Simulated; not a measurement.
Consider B6As.

```xyz
42
Lattice="6.1368 0.0000 0.0000 -3.0684 5.3147 0.0000 0.0000 0.0000 11.8948" Properties=species:S:1:pos:R:3 pbc="T T T"
B     3.0684    4.2178    1.4094
B     3.0684    0.6746    5.3743
B     0.0000    2.4462    9.3392
B     5.1869    0.5485    1.4094
B     2.1185    2.3200    5.3743
B    -0.9499    4.0915    9.3392
B     1.6857    2.5699    3.6327
B    -1.3828    4.3414    7.5976
B     4.7541    0.7983   11.5626
B     3.0685    0.1749    3.6327
B     0.0000    1.9465    7.5976
B     3.0684    3.7180   11.5626
B     4.4512    2.5699    3.6327
B     1.3827    4.3414    7.5976
B     1.3827    0.7983   11.5626
B     1.6857    4.5163    0.3322
B     1.6857    0.9732    4.2972
B    -1.3828    2.7448    8.2621
B    -1.6857    4.5163    0.3322
B     4.4512    0.9732    4.2972
B     1.3827    2.7448    8.2621
B     0.0000    1.5966    0.3322
B     3.0685    3.3682    4.2972
B     0.0000    5.1398    8.2621
B     4.0183    1.2231    2.5556
B     0.9500    2.9947    6.5205
B    -2.1184    4.7662   10.4854
B     3.0684    2.8685    2.5556
B     0.0000    4.6400    6.5205
B     0.0000    1.0969   10.4854
B     2.1184    1.2231    2.5556
B    -0.9500    2.9947    6.5205
B     2.1185    4.7662   10.4854
B     0.9499    0.5485    1.4094
B     4.0184    2.3200    5.3743
B     0.9500    4.0915    9.3392
As    0.0000    3.5431    3.1785
As    0.0000    0.0000    7.1434
As    3.0685    1.7715   11.1084
As    0.0000    3.5431    0.7864
As    0.0000    0.0000    4.7514
As    3.0685    1.7715    8.7163
```

Space group R-3m; a cell that goes back to a database of computed crystals (as listed there, or changed since), not necessarily the ambient phase.

Level of theory: DFT, PBE, plane-wave PAW, default files, scalar-relativistic, frozen cores.

What can the converged valence pseudo-density and electron localisation function tell about the bonding?

Answer. B–B (1.78 Å): ρ is about 0.78 e/Å³ halfway; the ELF peaks at about 0.85 between the atoms.
B–B (1.90 Å): ρ at the midpoint is about 0.65 e/Å³; the ELF peaks at about 0.80 between the atoms.

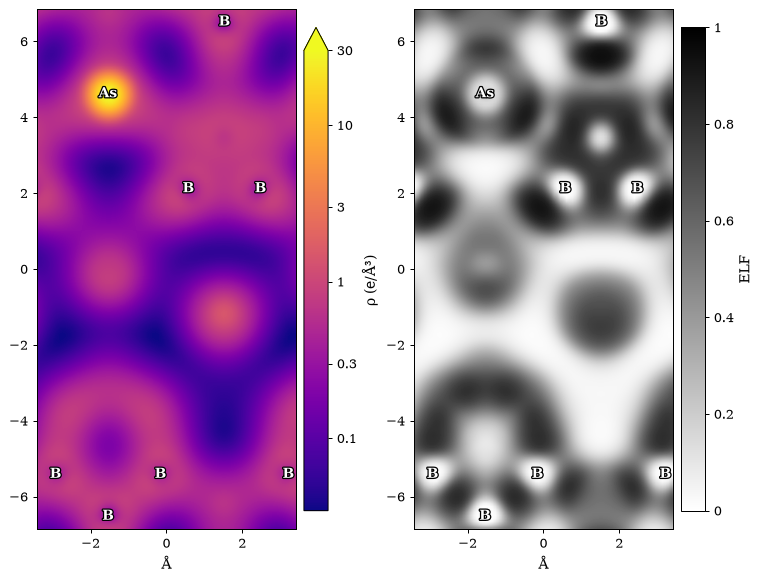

Computed valence pseudo-density and electron localisation function on the (011) plane of the conventional cell, in this order. Atoms just off the plane (B, 0.4 Å away and As, 0.7 Å away) can leave unmarked features too.

The density is the valence pseudo-density of a PAW calculation; it isn't the true density close to the nuclei.

Time and hardware: the run behind this (14 atoms in its input) took 8.6 s of wall time on one thread of AMD EPYC 9R14 (Zen 4), with a peak memory of 0.51 GiB. The command was `dft run input.yaml --threads 1 --pin off --max-ram 3072MiB --backend cpu --events-out ev --progress --plain --runs-dir out`. The host was shared with other jobs. The program was a development build.
